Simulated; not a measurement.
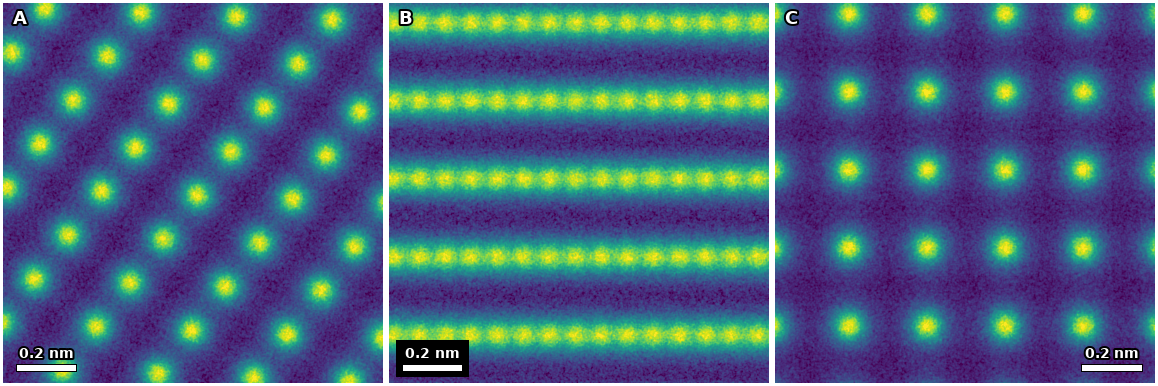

Three views of Sb (Im-3m, No. 229) along different zone axes. Simulated as the projected potential of neutral atoms (B = 0.5 Å²) blurred by a 0.50 Å probe, the thin-sample limit of integrated differential phase contrast. The display is stretched by a gamma of 0.65; percentages refer to the linear signal. Shot noise was added. Atomic positions: the end point of a relaxation with the program, DFT r2SCAN, scalar-relativistic, plane waves, PAW.

```cif
data_structure
_symmetry_space_group_name_H-M 'Im-3m'
_symmetry_Int_Tables_number 229
_cell_length_a 3.7771
_cell_length_b 3.7771
_cell_length_c 3.7771
_cell_angle_alpha 90.000
_cell_angle_beta 90.000
_cell_angle_gamma 90.000
_cell_volume 53.88
loop_
_atom_site_label
_atom_site_type_symbol
_atom_site_symmetry_multiplicity
_atom_site_Wyckoff_symbol
_atom_site_fract_x
_atom_site_fract_y
_atom_site_fract_z
_atom_site_occupancy
Sb1 Sb 2 a 0.00000 0.00000 0.00000 1
```

Match the panels to the zone axes [001], [110] and [221].

A is [110]: projected cell 1.89 × 2.67 Å, 90°, plane group p2mm. B is [221]: projected cell 0.89 × 2.67 Å, 90°, plane group p2mm. C is [001]: projected cell 2.67 × 2.67 Å, 90°, plane group p4mm.

Timing: the r2SCAN cell relaxation behind this took 36 s of wall time on one thread (processor not recorded). The program was a development build.
